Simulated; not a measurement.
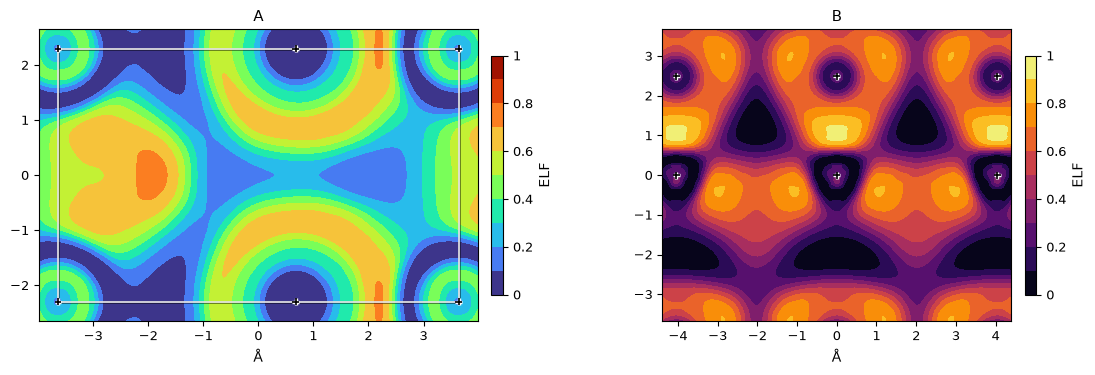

The electron localisation function of 2 systems, each on a plane through atoms (crosses mark nuclei in the plane).

All numbers below come from DFT PBE, scalar-relativistic, plane waves, PAW.

System 1: Mg₃Sb₂, the (11̄0) plane of the conventional cell. Space group P-3m1.

```
Mg Sb
1.0
     4.59387    0.00000    0.00000
    -2.29693    3.97841    0.00000
     0.00000    0.00000    7.27428
Mg Sb
3 2
Direct
  0.33333 0.66667 0.63196
  0.66667 0.33333 0.36804
  0.00000 0.00000 0.00000
  0.33333 0.66667 0.22563
  0.66667 0.33333 0.77437
```

System 2: AlAs, the (100) plane of the conventional cell. Space group P6₃mc; a cell that goes back to a database of computed crystals (as listed there, or changed since), not necessarily the ambient phase.

```
CELL_PARAMETERS angstrom
4.04165 0.00000 0.00000
-2.02083 3.50017 0.00000
0.00000 0.00000 6.64117
ATOMIC_POSITIONS crystal
Al 0.33333 0.66667 0.00070
Al 0.66667 0.33333 0.50070
As 0.33333 0.66667 0.37530
As 0.66667 0.33333 0.87530
```

Question: Match each panel to its system.

Answer: Panel A is system 1, Mg₃Sb₂: the plane holds Mg and Sb. Mg–Sb (2.96 Å): the ELF peaks at about 0.70 in the valence shell of Sb, 1.5 Å from its nucleus, and is about 0.70 at the midpoint. Panel B is system 2, AlAs: the plane holds Al and As. Al–As (2.49 Å): the ELF peaks at about 0.90 between the atoms: localised, covalent bonding.

Time and hardware: of two timed runs behind this (PBE cell relaxation; inputs of 4 to 5 atoms), the shorter took 24 s of wall time and the longer 66 s, on one thread of Arm Neoverse V2 or Intel Xeon 6975P-C (Granite Rapids). Launch command: `dft run input.yaml --threads 1 --pin off --max-ram 2560MiB --backend cpu --events-out ev --progress --plain --runs-dir out`. The hosts were shared, so the times are rough. The program was a development build.
